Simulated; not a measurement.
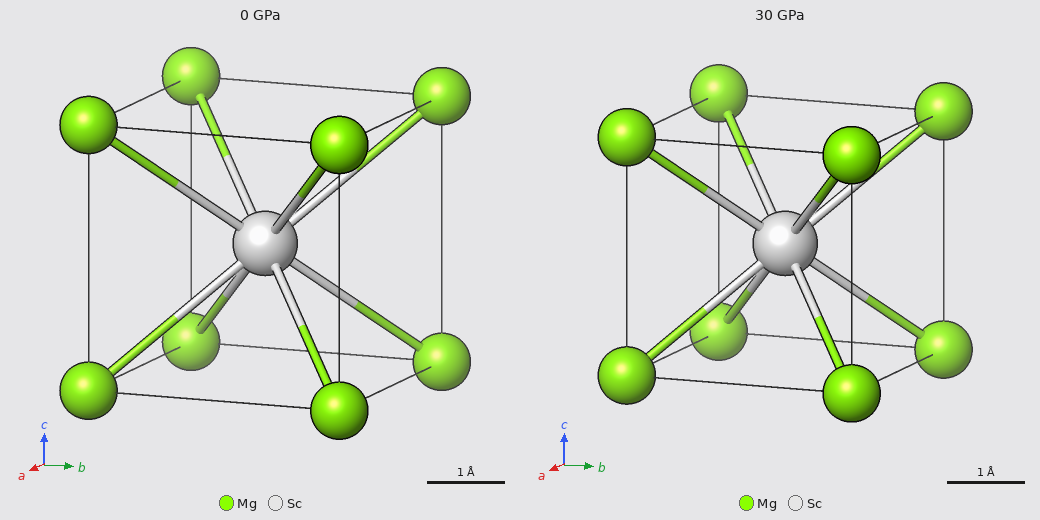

MgSc, caesium chloride (CsCl, B2) type, space group Pm-3m (No. 221), relaxed (cell and atoms) under a series of hydrostatic pressures; the conventional cell is drawn at the lowest and the highest, to one scale (sticks follow a distance rule). The start was a structure listed in the Materials Project. It needn't be the stable form of this composition.

Alike in all runs: unnamed code; functional PBEsol; potentials built-in PAW; cutoff 420 eV; k mesh 7 × 7 × 7 on the run's cell of 2 atoms; occupations fermi-dirac, width 0.05 eV; no spin polarisation; no spin-orbit coupling.

| pressure (GPa) | volume (Å³/atom) | a (Å) |
| --- | --- | --- |
| 0.0 | 22.576 | 3.561 |
| 2.0 | 21.774 | 3.518 |
| 5.0 | ? | ? |
| 10.0 | 19.489 | 3.391 |
| 20.0 | 17.628 | 3.279 |
| 30.0 | 16.276 | 3.193 |

> Fit a third-order Birch-Murnaghan equation to the rows given and use it to fill in the volume that is left out.

The fit gives V0 = 22.56 Å³/atom, B0 = 54 GPa and B0′ = 3.4, which puts the volume at 5.0 GPa at 20.80 Å³/atom. The run gave volume 20.787 Å³/atom; a 3.464 Å.

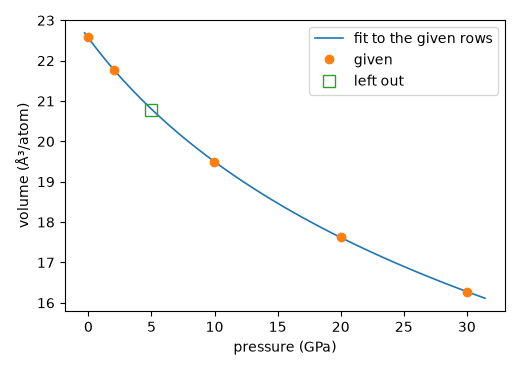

Volume against pressure, with the fit. The structure was kept in its own symmetry, so a change to another phase within this range wouldn't be seen.

Caveat: the plane-wave basis is chosen anew once the cell has moved, so the energies of steps on either side of that aren't comparable.

Cost: 6 timed runs behind this (PBEsol cell relaxation; inputs of 2 atoms) needed 2.6 to 4.6 s of wall time each (median 3.1 s), on 2 threads of Arm Neoverse V1. Launch command: `dft run input.yaml --threads 2 --pin off --max-ram 5632MiB --backend cpu --events-out ev --progress --plain --runs-dir out`. The hosts were shared with other jobs. The program was a development build.
